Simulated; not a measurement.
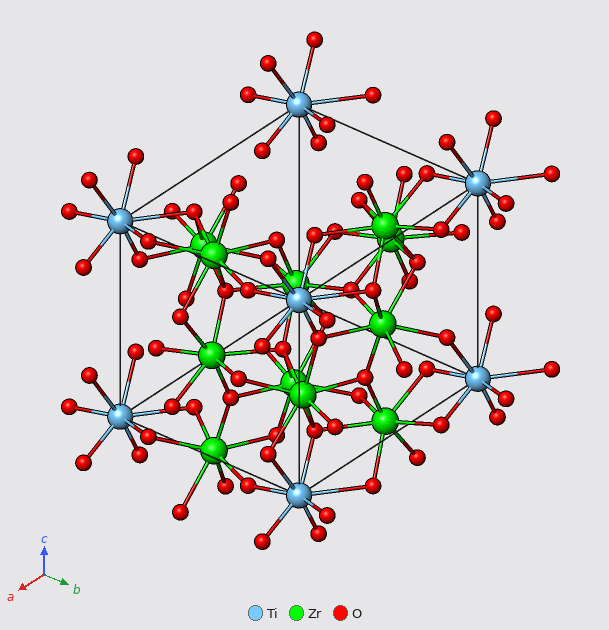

Crystal structure, ball-and-stick style, seen along [111]. The edges of the cell (the run's own, in a reduced setting) are marked. A few atoms beyond the faces are included.

Lattice: a = 6.79 Å, b = 7.32 Å, c = 7.32 Å, α = 90.59°, β = 116.46°, γ = 116.46°.

The bonds drawn are O–Ti up to 2.94 Å, O–Zr up to 2.68 Å (cut-off distances).

The composition is Zr$_{7}$TiO$_{16}$.

Q: What are the neighbours of Zr?

A: Seven O at about 2.0 to 2.3 Å. Some metal-metal contacts may not be counted.

Q: What is Ti bonded to?

A: Each Ti has seven O at about 1.8 to 2.4 Å. Some metal-metal contacts may not be counted.

Q: Describe the connectivity.

A: The bonds build a three-dimensional framework.

Starting structure: a structure as deposited in the Crystallography Open Database, repeated into a supercell with a point defect put in. The atoms were relaxed in a fixed cell with the program, DFT, PBE, plane-wave PAW, scalar-relativistic.

The run behind this (24 atoms in its input) needed 4.5 min (wall time) on one thread of Intel Xeon Platinum 8488C (Sapphire Rapids). The host was shared, so the time is rough. The program was a development build.
